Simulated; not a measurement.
## Energy of ZnSe along a shift of atoms along one path

System: ZnSe (P2, 8 atoms in the cell).
Method: DFT PBE+D3(BJ), scalar-relativistic, plane waves, PAW, PAW set soft_1, no spin polarisation.

The 5 runs differ only in the geometry, by a shift of atoms along one path in a fixed cell. The shift s is measured from run 3: Zn1 moves along the Cartesian direction (0.29, −0.96, 0.00), and Zn2, Zn3 and Zn4 with it in fixed proportion. The structure derives from a Materials Project entry.

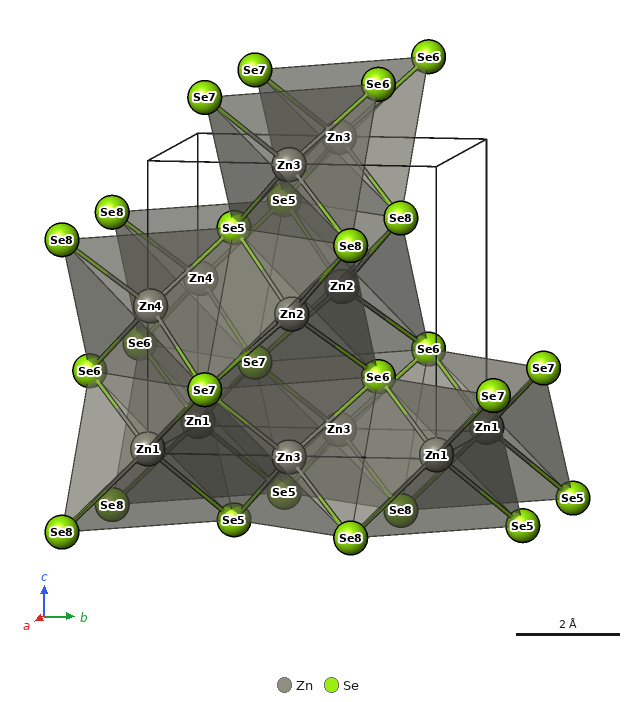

Figure 1. The structure of run 3 (polyhedral view of the cell of the calculation, seen slightly off an axis; polyhedra are completed across the faces of the cell; atoms are numbered from 1 in the order of the input). An atom can appear more than once, as a periodic image.

## Input of run 3
```yaml
crystal:
  lattice:
    - [0.0, 0.0, -5.2092371215]
    - [4.0689269174, 4.0689269174, 0.0]
    - [4.0689269174, -4.0689269174, 0.0]
  atoms:
    - { symbol: Zn, position: [0.0, 0.0005942822, 0.0142228707] }
    - { symbol: Zn, position: [0.0, 0.4994057178, 0.4857771293] }
    - { symbol: Zn, position: [0.0, 0.4899542946, -0.0035828831] }
    - { symbol: Zn, position: [0.0, 0.0100457054, 0.5035828831] }
    - { symbol: Se, position: [0.7158531493, 0.25, 0.75] }
    - { symbol: Se, position: [0.7158531493, 0.75, 0.25] }
    - { symbol: Se, position: [0.3000416925, 0.25, 0.25] }
    - { symbol: Se, position: [0.2682520089, 0.75, 0.75] }
basis:
  ecutwfc: 520.0
kpoints:
  mp_grid: { grid: [6, 6, 6] }
hamiltonian:
  xc: pbe
  pseudopotentials: { kind: paw, paw: { folder: soft_1 } }
  dispersion: d3bj
scf:
  occupations: { method: gaussian, width: 0.05 }
output:
  forces: true
  stress: true
  eigenvalues: true
```

Command:
```bash
dft run input.yaml --threads 4 --pin off --max-ram 8192MiB --backend cpu --events-out ev --progress --plain --runs-dir out
```

Run 2 differs from it as follows:
```diff
-    - { symbol: Zn, position: [0.0, 0.0005942822, 0.0142228707] }
-    - { symbol: Zn, position: [0.0, 0.4994057178, 0.4857771293] }
-    - { symbol: Zn, position: [0.0, 0.4899542946, -0.0035828831] }
-    - { symbol: Zn, position: [0.0, 0.0100457054, 0.5035828831] }
+    - { symbol: Zn, position: [0.0, 0.002957138, 0.0097714323] }
+    - { symbol: Zn, position: [0.0, 0.497042862, 0.4902285677] }
+    - { symbol: Zn, position: [0.0, 0.4923171504, 0.0008685553] }
+    - { symbol: Zn, position: [0.0, 0.0076828496, 0.4991314447] }
```

## Results, with one run withheld

```csv
run,shift s of Zn1 (Å),"free energy per atom, from the lowest run given (meV)",pressure (GPa),gap on the mesh (eV),force along the path (eV/Å)
1,−0.0580,0.00,−0.01,1.57,0.000
2,−0.0290,?,?,?,?
3,0.0000,2.40,0.08,1.56,−0.665
4,0.0580,9.71,0.33,1.55,−1.358
5,0.0870,15.29,0.52,1.54,−1.724
```

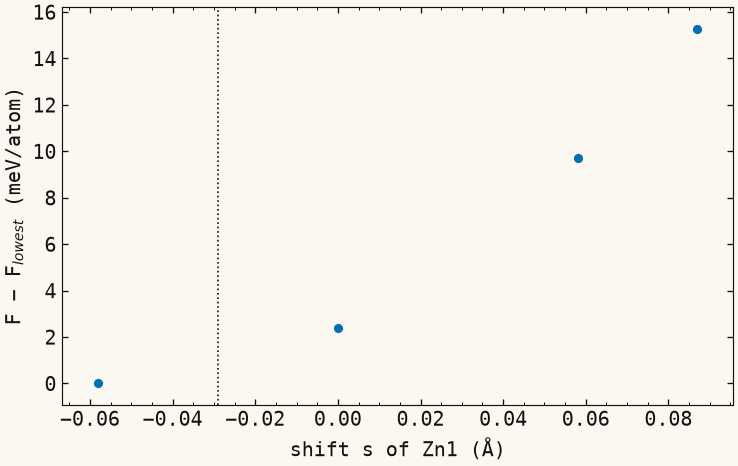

Figure 2. Free energy per atom of the runs given; the dotted line marks run 2.

Fit the runs given and predict run 2.

A quadratic polynomial in the coordinate, fitted to the 4 runs given, misses them by at most 0.03 meV per atom. With x = s − 0.0217, it reads F = 4.5515 + 115.97 x + 739.29 x² (meV per atom). At run 2 it gives 0.57 meV per atom, and the run itself gives 0.60. The slope of the fit gives a force −dF/ds of −0.328 eV/Å along the path (summed over the atoms that move), and the printed forces give −0.331 eV/Å. The fit has its minimum at s = −0.0567 Å.

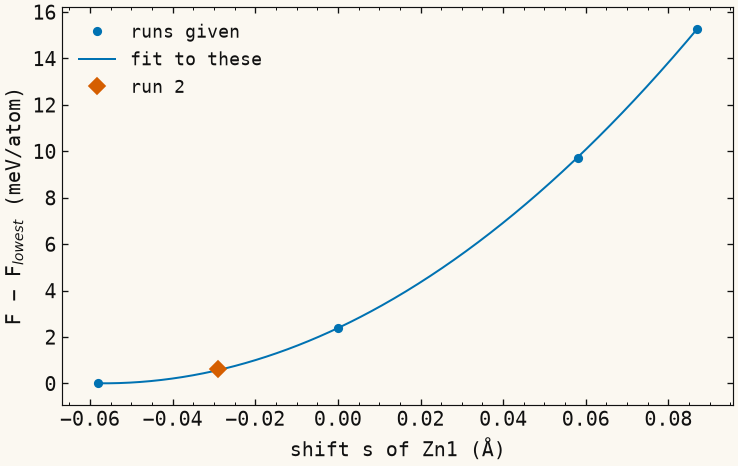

Figure 3. The fit and the withheld run.

## Output, shortened to warnings, some set-up lines, iterations and results (run 2)
```
Basis set: ecut = 520 eV, 4639 PW (Γ), exchange–correlation on 80×90×90 points (8 copies of the dense FFT grid, shifted against one another)
Symmetry: 2 space group operations
k-points: 80 of 216 (time reversal used)
Initial density: superposition of atomic densities (chi_scale 0.1, normalization cell, long waves kept (reshape's long-wave potential 0.08 eV rms))
[...]
SCF iter   1: F=—  HF=-35161.592703 eV  |F-HF|=—  |Δ(HF+E_count)|=         —  Δρ=6.72e-2  dr2=7.81e0  ethr=3.10e-3  ⟨swp⟩=6.9  Hψ=23077  notcnv=0  defer=34
SCF iter   2: F=—  HF=-35159.701710 eV  |F-HF|=—  |Δ(HF+E_count)|=    1.89e0  Δρ=1.78e-2  dr2=7.60e-1  ethr=3.10e-3  ⟨swp⟩=3.0  Hψ=9746  notcnv=0  defer=498
SCF iter   3: F=—  HF=-35159.398657 eV  |F-HF|=—  |Δ(HF+E_count)|=   3.03e-1  Δρ=1.31e-2  dr2=2.70e-1  ethr=6.79e-4  ⟨swp⟩=2.1  Hψ=8548  notcnv=0  defer=258
SCF iter   4: F=—  HF=-35159.351787 eV  |F-HF|=—  |Δ(HF+E_count)|=   4.69e-2  Δρ=5.54e-3  dr2=3.66e-2  ethr=2.41e-4  ⟨swp⟩=3.0  Hψ=8799  notcnv=0  defer=268
SCF iter   5: F=—  HF=-35159.363982 eV  |F-HF|=—  |Δ(HF+E_count)|=   1.22e-2  Δρ=1.15e-3  dr2=2.19e-3  ethr=3.26e-5  ⟨swp⟩=2.0  Hψ=8519  notcnv=0  defer=268
SCF iter   6: F=—  HF=-35159.363279 eV  |F-HF|=—  |Δ(HF+E_count)|=   7.03e-4  Δρ=6.53e-4  dr2=5.59e-4  ethr=1.95e-6  ⟨swp⟩=2.0  Hψ=9412  notcnv=0  defer=268
SCF iter   7: F=—  HF=-35159.363665 eV  |F-HF|=—  |Δ(HF+E_count)|=   3.86e-4  Δρ=2.54e-4  dr2=1.21e-4  ethr=4.99e-7  ⟨swp⟩=2.0  Hψ=9412  notcnv=0  defer=268
SCF iter   8: F=—  HF=-35159.363801 eV  |F-HF|=—  |Δ(HF+E_count)|=   1.36e-4  Δρ=4.77e-5  dr2=3.92e-6  ethr=1.08e-7  ⟨swp⟩=2.0  Hψ=7812  notcnv=0  defer=268
SCF iter   9: F=—  HF=-35159.363780 eV  |F-HF|=—  |Δ(HF+E_count)|=   2.09e-5  Δρ=2.44e-5  dr2=6.88e-7  ethr=3.50e-9  ⟨swp⟩=2.0  Hψ=9412  notcnv=0  defer=268
SCF iter  10: F=—  HF=-35159.363780 eV  |F-HF|=—  |Δ(HF+E_count)|=   7.52e-8  Δρ=1.10e-5  dr2=1.59e-7  ethr=6.14e-10  ⟨swp⟩=2.0  Hψ=9412  notcnv=0  defer=268
SCF iter  11: F=-35159.363780 eV  HF=-35159.363780 eV  |F-HF|=1.95e-9  |Δ(HF+E_count)|=   5.61e-8  Δρ=5.13e-6  dr2=3.53e-8  ethr=8.93e-11  ⟨swp⟩=10.9  Hψ=23142  notcnv=0
SCF 1 converged in 11 iterations: F = -35159.363780 eV  dr2 = 3.53e-8
SCF converged after 11 iterations
Free energy (F): -35159.363780 eV
Harris-Foulkes:  -35159.363780 eV  (|F-HF|=1.95e-9)
Internal energy: -35159.363780 eV  (E = F + TS)
E sigma→0 (E₀):  -35159.363780 eV
Fermi energy:    8.115466 eV
--- Per-component energies (eV) ---
  E_band       = -1489.859107
  E_kinetic    = 1030.356834
  E_local      = -19147.462754  (includes V_loc(G=0)·N_el)
  E_nonlocal   = 1870.244591
  E_hartree    = 8881.583933
  E_xc         = -653.762997
  E_vxc        = -565.131952  (∫ρ·V_xc dr)
  E_paw        = -16115.733380  (= ΣΔE_a)
  E_vpaw       = -2441.030252  (= ΣTr[D̂ρ^β])
  E_aug_tail   = 0.000359  (compensation charges beyond the density's cutoff)
  E_ewald      = -11021.887269
  E_disp       = -2.703098  (pairwise vdW)
  E_smearing   = -0.000000  (= −TS)
  E_closure    = -0.000000  (closes the sum)
  Σ components = -35159.363780   (vs F -35159.363780, Δ=0.00e0)
--- Forces (eV/Å), atoms counted from 1 ---
  atom   1  Zn    -0.18009002     0.07905349    -0.01385379
  atom   2  Zn     0.18009002    -0.07905349    -0.01385379
  atom   3  Zn     0.07906512     0.13198788    -0.00969800
  atom   4  Zn    -0.07906512    -0.13198788    -0.00969800
  atom   5  Se     0.00000000     0.00000000     0.01190992
  atom   6  Se     0.00000000     0.00000000     0.01164605
  atom   7  Se     0.00000000     0.00000000     0.36785501
  atom   8  Se    -0.00000000     0.00000000    -0.34430148
  max |Σ_I F_I| component: 5.92e-6 eV/Å
--- Stress (GPa, compression-positive) ---
        0.034960       0.003591      -0.000000
        0.003591       0.052897      -0.000000
       -0.000000      -0.000000      -0.044770
  P = ⅓ Tr σ = 0.0144 GPa (0.144 kbar)
```

Timing: 5 timed runs behind this (PBE+D3(BJ) single point; inputs of 8 atoms) took 6 to 11 s of wall time each (median 9.6 s), on 4 threads of AMD EPYC 9R45 (Zen 5). The hosts were shared, and the program was a development build.
